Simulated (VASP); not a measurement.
System: zincblende CuI, space group F-43m, 2 atoms in the primitive cell.

```cif
data_structure
_symmetry_space_group_name_H-M 'P 1'
_symmetry_Int_Tables_number 1
_cell_length_a 4.2045
_cell_length_b 4.2045
_cell_length_c 4.2045
_cell_angle_alpha 60.000
_cell_angle_beta 60.000
_cell_angle_gamma 60.000
_cell_volume 52.56
loop_
_atom_site_label
_atom_site_type_symbol
_atom_site_fract_x
_atom_site_fract_y
_atom_site_fract_z
_atom_site_occupancy
Cu1 Cu 0.25000 0.25000 0.25000 1
I1 I 0.00000 0.00000 0.00000 1
```

VASP 6.6.1; LDA, VASP PAW LDA potentials, release 64 (Cu, I), no spin polarisation, no spin-orbit coupling, 8×8×8 k mesh, 520 eV cutoff, Gaussian smearing of 0.03 eV.

What will the density of states look like?

There is a gap; over the k points computed it is 1.16 eV (direct to within 0.02 eV). Within the window shown, the tallest peak of the filled states lies 2.1 eV under the valence-band top, at about 8.9 states per eV and cell.

Spin-orbit coupling is left out, which matters for I. LDA, GGA and most meta-GGA functionals understate gaps. The cell was derived from a database entry in an earlier step, so it needn't be the measured one.

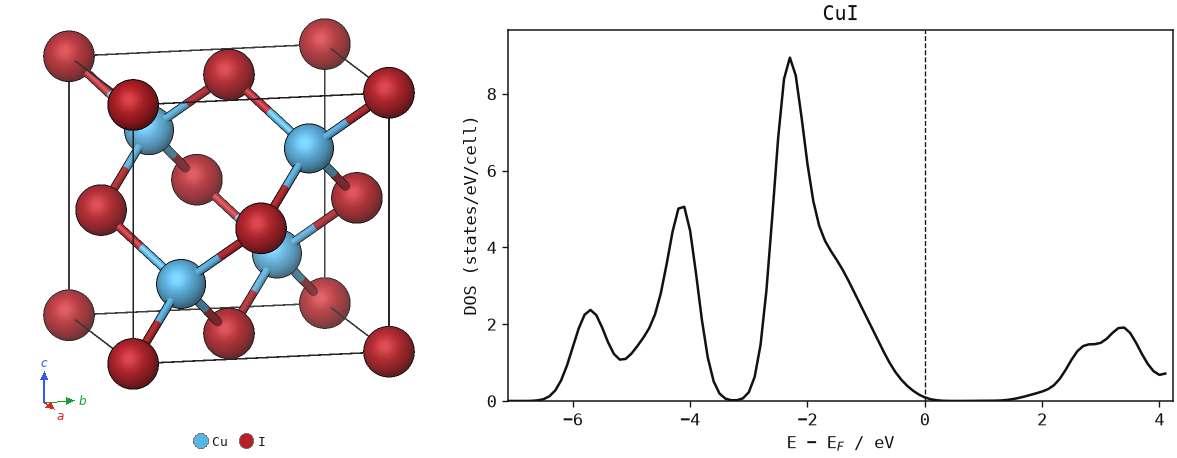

Density of states, beside the structure. Energies are counted from the Fermi level. The DOS curve is built from the levels of the k mesh with Gaussians 0.55 eV wide, which also blur the band edges; ripples of that width can come from the mesh.

The LDA band structure behind this (2 atoms in its input) needed 73 s on one MPI rank of Intel Xeon Platinum 8488C (Sapphire Rapids). Launch command: `mpirun -np 1 vasp_std > vasp.out`. The host was shared with other jobs, which can slow a run.
